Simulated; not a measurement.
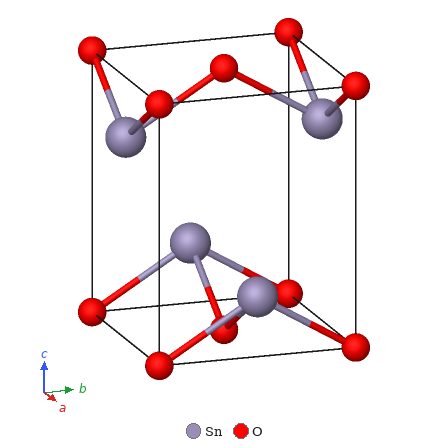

System: substitution (removed Sn, added Sr) in SnO. The picture shows the cell.

Structure:
```xyz
4
Lattice="3.8683 0.0000 0.0000 0.0000 3.8683 0.0000 0.0000 0.0000 5.0662" Properties=species:S:1:pos:R:3 pbc="T T T"
Sn    0.0000    1.9342    1.1591
Sn    1.9342    0.0000    3.9071
O     1.9342    1.9342    0.0000
O     0.0000    0.0000    0.0000
```

How it was computed, with an electronic-structure code: charge states of a point defect in a periodic supercell, each relaxed, energies over the elements' standard states with the Fermi level at the host's valence band top, point-charge and potential alignment terms added, no band filling term, levels over that top; plane waves with PAW datasets; energies extrapolated to zero smearing. Level: PBE, allowed.

- host atoms in supercell: 32
- wave cutoff: 420 eV
- k mesh: 3×3×3
- occupations: Gaussian
- smearing width: 0.02 eV
- k shift: (0, 0, 0) (mesh steps)
- start displacement: 0 Å
- defect kind: substitution
- removed element: Sn
- added element: Sr
- defect place: (0, 0.5, 0.2288) (fraction of the host cell vector)
- host gap: 0.494 eV
- static dielectric xx yy zz: (22.13, 22.13, 11.77)

Predict the formation energy of each charge state against the Fermi level.

Of the charges run, 0 is the lowest at every Fermi level in the gap, so no transition level between them lies inside it. Of the charges run, the lowest is 0 at the valence band top, 0 at mid-gap and 0 at the conduction band bottom, 0.49 eV higher. With the Fermi level at mid-gap the formation energy is −2.8 eV against the elements' standard states.

```json
{"charge": "0", "formation energy with the Fermi level at the valence band top (eV)": "-2.82"}
{"charge": "-1", "formation energy with the Fermi level at the valence band top (eV)": "-1.70"}
{"charge": "-2", "formation energy with the Fermi level at the valence band top (eV)": "-0.26"}
```

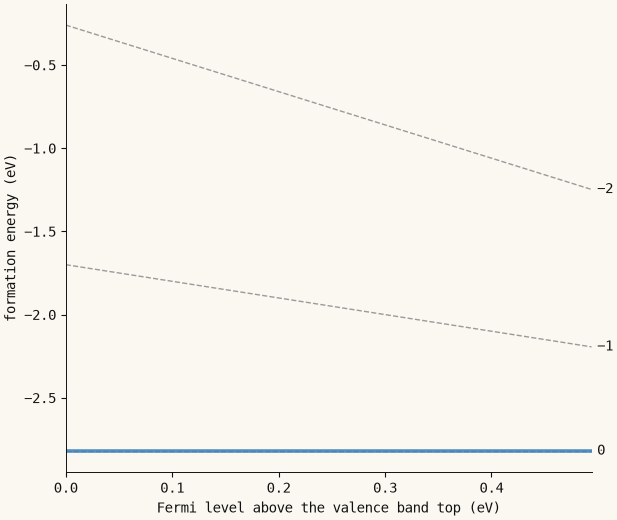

The thick line follows the lowest charge state; the axis spans the host's computed gap.

Keep in mind: a crossing between the sampled k points may be missed; charged cell in a neutralising background; coarse k mesh; narrow smearing for a metal; odd k mesh can miss points on the zone edge; potential alignment in doubt; small supercell; starting moments lost; symmetry that the supercell leaves at the site kept.

Wall times with 32 atoms in the input: PBE single point, 25 s on 4 threads of Intel Xeon at 2.5 GHz (Skylake/Cascade Lake); PBE relaxation (3 runs), 74 s to 2.6 min each on 4 threads of Intel Xeon Platinum 8488C (Sapphire Rapids). Launch command: `dft run input.yaml --threads 4 --pin off --max-ram 10240MiB --backend cpu --events-out ev --progress --plain --runs-dir out`. This isn't a like-for-like benchmark. The machines were shared, so the times are rough. The program was a development build.
